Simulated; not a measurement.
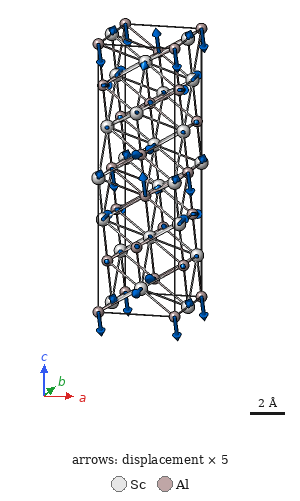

A relaxation of an interface cell of composition ScAl. The starting structure is drawn; blue arrows show the displacements (the part carried along by the change of the cell is left out), 5 times their true length.

The picture is a ball-and-stick view of the cell of the calculation, seen slightly off an axis.

Case: antiphase boundary on (2 1 1), species swapped.

Theory: DFT PBE, scalar-relativistic, plane waves, PAW.

The input:
```yaml
crystal:
  lattice:
    - [4.7787682203, 0.0, 0.0]
    - [0.0, 5.8527718694, 0.0]
    - [0.0, 0.0, 16.5541387104]
  atoms:
    - { symbol: Sc, position: [0.0, 0.5, 0.0] }
    - { symbol: Sc, position: [0.5, 0.1666666667, 0.0833333333] }
    - { symbol: Sc, position: [0.0, 0.8333333333, 0.1666666667] }
    - { symbol: Sc, position: [0.5, 0.5, 0.25] }
    - { symbol: Sc, position: [0.0, 0.1666666667, 0.3333333333] }
    - { symbol: Sc, position: [0.5, 0.8333333333, 0.4166666667] }
    - { symbol: Al, position: [0.0, 0.0, 0.0] }
    - { symbol: Al, position: [0.5, 0.6666666667, 0.0833333333] }
    - { symbol: Al, position: [0.0, 0.3333333333, 0.1666666667] }
    - { symbol: Al, position: [0.5, 0.0, 0.25] }
    - { symbol: Al, position: [0.0, 0.6666666667, 0.3333333333] }
    - { symbol: Al, position: [0.5, 0.3333333333, 0.4166666667] }
    - { symbol: Al, position: [0.0, 0.5, 0.5] }
    - { symbol: Al, position: [0.5, 0.1666666667, 0.5833333333] }
    - { symbol: Al, position: [0.0, 0.8333333333, 0.6666666667] }
    - { symbol: Al, position: [0.5, 0.5, 0.75] }
    - { symbol: Al, position: [0.0, 0.1666666667, 0.8333333333] }
    - { symbol: Al, position: [0.5, 0.8333333333, 0.9166666667] }
    - { symbol: Sc, position: [0.0, 0.0, 0.5] }
    - { symbol: Sc, position: [0.5, 0.6666666667, 0.5833333333] }
    - { symbol: Sc, position: [0.0, 0.3333333333, 0.6666666667] }
    - { symbol: Sc, position: [0.5, 0.0, 0.75] }
    - { symbol: Sc, position: [0.0, 0.6666666667, 0.8333333333] }
    - { symbol: Sc, position: [0.5, 0.3333333333, 0.9166666667] }
basis:
  ecutwfc: 420
kpoints:
  mp_grid: { grid: [8, 6, 2] }
hamiltonian:
  xc: pbe
scf:
  occupations: { method: gaussian, width: 0.1 }
output:
  forces: true
  stress: true
  eigenvalues: true
  populations: true
  write_density: true
  write_potential: true
  elf: true
  volumetric_format: npy
relax:
  adjacent_minimum: "off"
  f_tol: 0.02
  max_steps: 45
  cell: { fix: [a, b, alpha, beta, gamma], stress_tol: 0.1 }
```

Command:
```bash
dft run input.yaml --threads 4 --pin off --max-ram 11264MiB --backend cpu --events-out ev --progress --plain --runs-dir out
```

**What did the optimiser do to the structure, and how much energy did it gain?**

After 6 accepted moves (7 points after the start) the energy has fallen by 1.215 eV per cell of the calculation. Largest force component: 0.98 eV/Å at the start, 0.012 eV/Å at the end. Pressure: 1.50 GPa at the start and −1.68 GPa at the end. At 1 point the geometry stayed and the basis and grid were re-selected for the new cell (energy shift of 7.5 meV per cell of the calculation at most each time). The largest moves relative to the cell, 0.36 Å, are those of Al7, Al12, Al13 and Al18. Al7 goes along [0 1 −1]. By element the largest moves are Al 0.36 Å, Sc 0.32 Å. Cell: a unchanged at 4.779 Å, b unchanged at 5.853 Å, c 16.554 → 17.319 Å (+4.6 %). Volume +4.6 %. Among the contacts that change: Al13–Sc21 2.926 → 3.394 Å, Sc20–Sc22 3.379 → 3.738 Å, Al12–Sc20 3.379 → 3.090 Å, Sc19–Sc20 3.379 → 3.643 Å. Cost: 5.9 min on 4 threads of Arm Neoverse V2, with other jobs on the host, peak memory 2.5 GiB.
